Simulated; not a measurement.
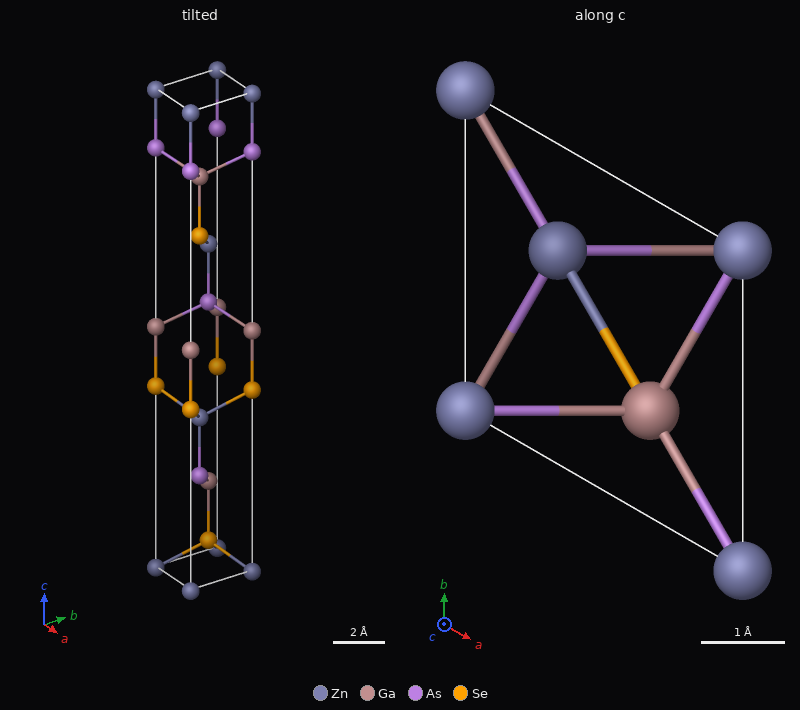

A ball-and-stick rendering, viewed slightly off an axis and along the c axis. The conventional unit cell is outlined; an atom on or near a face, edge or corner is repeated at each equivalent position.

ZnGaAsSe, space group R3m (No. 160), a = 3.887 Å, b = 3.887 Å, c = 19.700 Å, α = 90.00°, β = 90.00°, γ = 120.00°. Provenance: a structure listed in the Materials Project. The cell was then strained or its atoms displaced on purpose. It went into a calculation with the program.

This one geometry was computed with an electronic-structure code (DFT, plane waves, PAW) at three levels of theory: r2SCAN, PBE and HSE06. It was relaxed with r2SCAN and then strained.

Q: Which level gives the highest pressure at this volume, and what does that say about its equilibrium volume?

A: Highest: PBE (7.1 GPa), which points to the largest equilibrium volume. Lowest, with the smallest volume: r2SCAN (4.6 GPa). Levels within 0.5 GPa of each other can't be told apart.

Q: How does the band gap change with the level of theory?

A: PBE: a gap of 1.02 eV, direct; r2SCAN: a gap of 1.56 eV, direct; HSE06: a gap of 2.00 eV, direct.

Q: Collect the results in a table.

A:
| level | cutoff (eV) | k-mesh of the run's cell | gap (eV) | pressure (GPa) |
| --- | --- | --- | --- | --- |
| r2SCAN | 500 | 8×8×8 | 1.56 | 4.6 |
| PBE | 420 | 8×8×8 | 1.02 | 7.1 |
| HSE06 | 420 | 6×6×6 | 2.00 | 5.7 |

Gaps are taken on the k-mesh, the band path or extra points of each run.

Wall-clock times with 4 atoms in the input: PBE single point, 15 s; r2SCAN single point, 27 s; HSE06 single point, 7.2 min. They ran on 4 threads of Arm Neoverse N1. Launch command: `dft run input.yaml --threads 4 --pin off --max-ram 4608MiB --backend cpu --events-out ev --progress --plain --runs-dir out`. This isn't a like-for-like benchmark. The hosts were shared with other jobs. The program was a development build.
